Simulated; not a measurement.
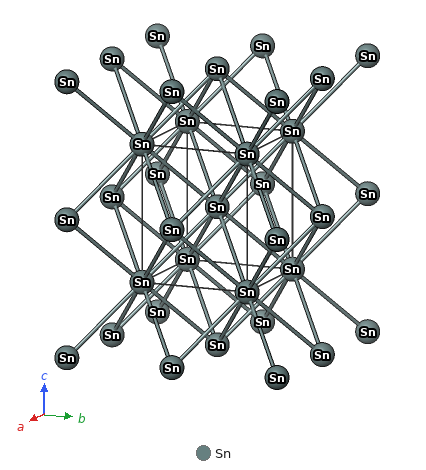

Drawn in the ball-and-stick manner and seen slightly off an axis. The parallelepiped is the conventional unit cell. Bonded atoms from the next cells complete the picture.

Sn, space group I4/mmm (No. 139), a = 3.509 Å, b = 3.509 Å, c = 4.335 Å, α = 90.00°, β = 90.00°, γ = 90.00°. The starting point was a structure listed in the Materials Project. Earlier steps of the study may have refined or changed the cell and positions. It was run through an electronic-structure code as a DFT input.

This one geometry was computed with an electronic-structure code (DFT, plane waves, PAW) at four levels of theory: PBE+D3(BJ), r2SCAN, PBE+D3(BJ) with spin-orbit coupling and LDA.

Q: Which level gives the highest pressure at this volume, and what does that say about its equilibrium volume?

A: Highest: r2SCAN (1.0 GPa), which points to the largest equilibrium volume. Lowest, with the smallest volume: LDA (-1.9 GPa). Levels within 0.5 GPa of each other can't be told apart.

Q: How does the band gap change with the level of theory?

A: All levels give a metal.

Q: Collect the results in a table.

A:
| level | cutoff (eV) | k-mesh of the run's cell | gap (eV) | pressure (GPa) |
| --- | --- | --- | --- | --- |
| PBE+D3(BJ) | 420 | 16×16×16 | metal | 0.0 |
| r2SCAN | 500 | 16×16×16 | metal | 1.0 |
| PBE+D3(BJ) with spin-orbit coupling | 420 | 16×16×16 | metal | 0.0 |
| LDA | 420 | 16×16×16 | metal | -1.9 |

Gaps are taken on the k-mesh, the band path or extra points of each run.

Wall time of the runs: LDA single point, 42 s; PBE+D3(BJ) single point, 42 s; r2SCAN single point, 65 s; PBE+D3(BJ) single point with spin-orbit coupling, 76 s. They ran on one thread of Intel Xeon Platinum 8259CL (Skylake/Cascade Lake). Launch command: `dft run input.yaml --threads 1 --pin off --max-ram 2560MiB --backend cpu --events-out ev --progress --plain --runs-dir out`. Each time covers all that its run computed. The hosts were shared, and the program was a development build.
